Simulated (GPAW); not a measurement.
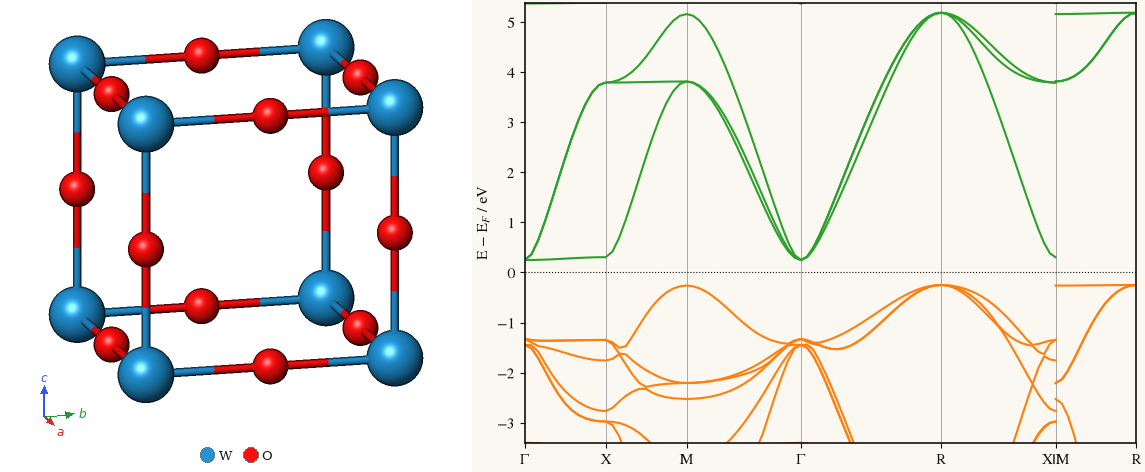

Band structure, beside the structure. Energies are counted from the Fermi level.

The GPAW input:

```python
from ase import Atoms
from ase.dft.bandgap import bandgap
from ase.io import write
from ase.units import GPa
from gpaw import GPAW, PW

atoms = Atoms(['W', 'O', 'O', 'O'],
              cell=[[3.80620475, 0.0, 0.0],
                    [0.0, 3.80620475, 0.0],
                    [0.0, 0.0, 3.80620475]],
              scaled_positions=[[0.0, 0.0, 0.0],
                                [0.5, 0.0, 0.0],
                                [0.0, 0.5, 0.0],
                                [0.0, 0.0, 0.5]],
              pbc=True)

calc = GPAW(mode=PW(800),
            xc='LDA',
            kpts={'size': (7, 7, 7), 'gamma': True},
            occupations={'name': 'fermi-dirac', 'width': 0.05},
            nbands=30,
            convergence={'density': 1e-05, 'energy': 1e-05},
            maxiter=150,
            txt='gpaw.txt')
atoms.calc = calc
energy = atoms.get_potential_energy()
forces = atoms.get_forces()
stress = atoms.get_stress()
calc.write('gs.gpw')
write('result.traj', atoms)
print(f'Energy: {energy:.6f} eV')
print('Forces (eV/A):')
print(forces.round(4))
print('Stress (GPa):', (stress / GPa).round(3))
print('Fermi level:', round(calc.get_fermi_level(), 4), 'eV')
print(f'Gap: {bandgap(calc)[0]:.4f} eV, direct: {bandgap(calc, direct=True)[0]:.4f} eV')

path = atoms.cell.bandpath('GXMGRX,MR', npoints=100, eps=1e-4)
bs_calc = calc.fixed_density(kpts=path, symmetry='off', nbands=45,
                             convergence={'bands': 'CBM+6.0', 'eigenstates': 1e-6}, txt='bands.txt')
bs = bs_calc.band_structure()
bs.write('bs.json')
print(f'Gap on the path: {bandgap(bs_calc)[0]:.4f} eV')
```

System: WO3, space group Pm-3m (No. 221), 4 atoms in the cell.

Method: LDA, the program's PAW data sets (release 1.2.1) made for this functional, no spin polarisation, no spin-orbit coupling, 7×7×7 k mesh, 800 eV cutoff, Fermi-Dirac smearing of 0.05 eV (GPAW).

> Is there a gap? Give its size, its kind and where the band edges lie.

The material is gapped. The gap along this path is 0.50 eV and indirect, from the valence-band top at R to the conduction-band bottom at Γ; the smallest direct gap is 1.58 eV, at Γ. At X the lowest conduction band lies only 0.06 eV higher. At M the top valence band lies only 0.01 eV lower.

Spin-orbit coupling is left out, which matters for W. LDA, GGA and most meta-GGA functionals understate gaps. The cell is at −8 GPa in this functional. The usual form of WO3 is monoclinic.

Run time: a run of the LDA band structure behind this (4 atoms in its input) took 54 s on one thread of Intel Xeon 6975P-C (Granite Rapids). The host was shared with other jobs, which can slow a run.
